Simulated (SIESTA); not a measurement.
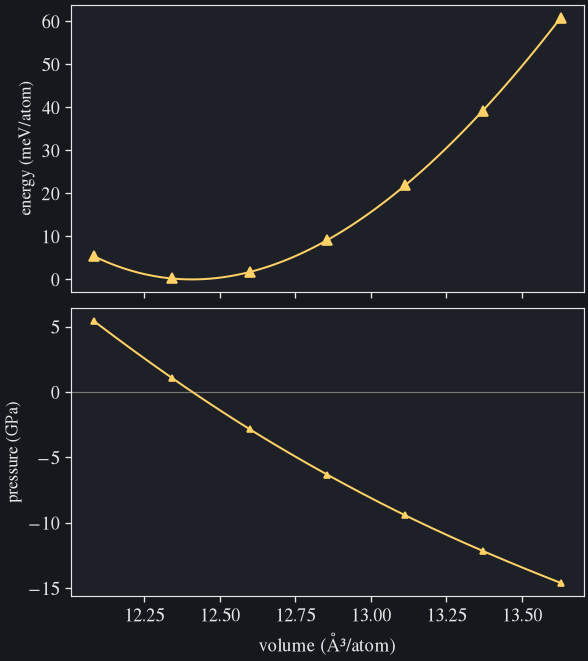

Figure. Energy and pressure against volume for BaTiO₃, space group P4mm (No. 99).

A third-order Birch–Murnaghan fit gives V0 = 12.41 Å³/atom, B0 = 194 GPa and B′ = 4.7. The energy is 5.34 meV/atom at volume 12.08 Å³/atom and 60.73 meV/atom at 13.63 Å³/atom; the lowest computed point is at volume 12.34 Å³/atom (0.23 meV/atom), and no other minimum shows. The pressure falls from 5.40 GPa at volume 12.08 Å³/atom to −14.60 GPa at 13.63 Å³/atom, and changes sign near 12.41 Å³/atom.

How it was computed, with SIESTA 5.4.2: DFT in numerical atomic orbitals with pseudopotentials, no spin polarisation; energies at scaled volumes of the given cell, shape and fractions fixed, counted from the fit's minimum, third-order Birch-Murnaghan fit. Level: LDA.

k mesh 5×5×5; occupations Fermi–Dirac; smearing width 0.05 eV; potentials PseudoDojo 0.4 standard, converted to PSML, two zetas on semicore shells; program settings basis DZP, mesh cutoff 800 Ry.

Cell as given: a = 4.000 Å, b = 4.000 Å, c = 4.018 Å, α = 90.00°, β = 90.00°, γ = 90.00°; 5 atoms.

Note: mulliken charges mean little with such far-reaching orbitals; the atomic fractions, and in a volume scan the shape, are frozen while scaling, which makes layered, chain and framework solids too stiff.

Time and hardware: a run of the LDA equation of state behind this (5 atoms in its input) took 34 min of wall time on one thread of Intel Xeon at 2.5 GHz (Skylake/Cascade Lake). The host was shared with other jobs.
